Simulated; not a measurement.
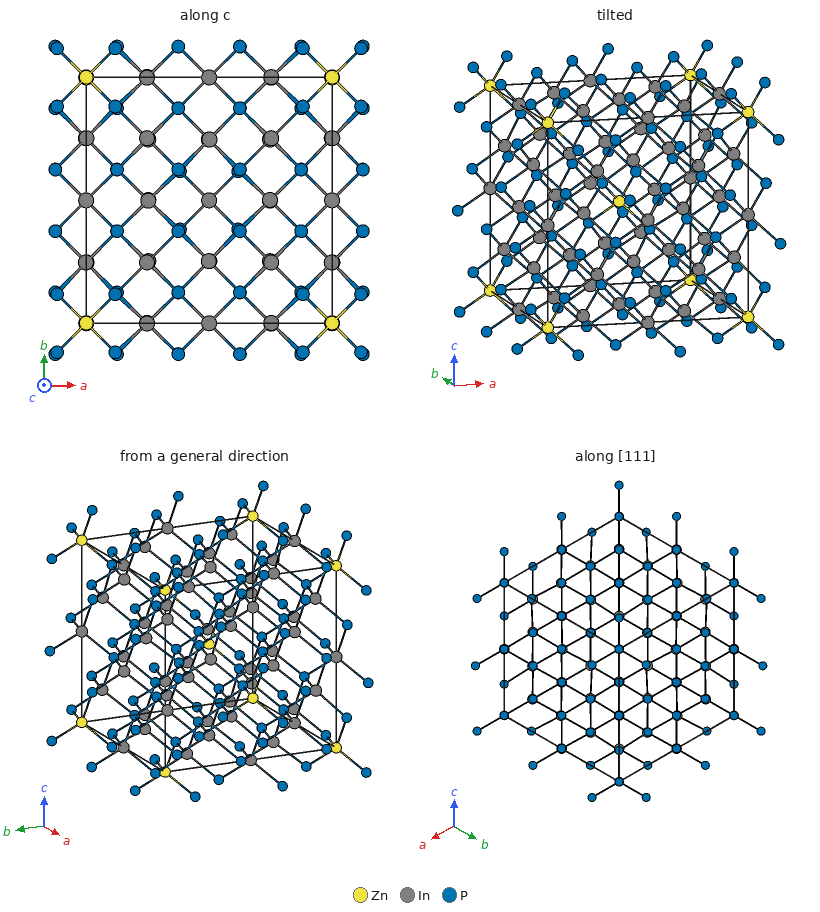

Crystal structure, ball-and-stick style, seen along the c axis, slightly off an axis, from a general direction and along [111]. The drawn cell (a repeat of the simulation cell) is drawn as a box. Some neighbours outside the box are added.

Lattice: a = 11.920 Å, b = 11.920 Å, c = 11.920 Å, α = 90.00°, β = 90.00°, γ = 90.00°.

Treated as bonds: In–P up to 3.24 Å, P–Zn up to 2.98 Å (cut-off distances).

The composition is ZnIn₁₅P₁₆.

Describe the environment of the In atoms.

Four P in a tetrahedral arrangement at about 2.6 Å.

What lies around Zn?

Each Zn has four P in a tetrahedral arrangement at about 2.4 Å.

Describe the bonded network.

The bonds build a three-dimensional framework.

The initial geometry was a structure listed in the Materials Project, repeated into a supercell with a point defect put in. The atoms were relaxed in a fixed cell with DFT PBE, scalar-relativistic, plane waves, PAW.

The PBE relaxation behind this (32 atoms in its input) took 5.6 min on 4 threads of Intel Xeon at 2.1 GHz (Emerald Rapids), with a peak memory of 3.2 GiB. The host was shared, so the time is rough. The program was a development build.
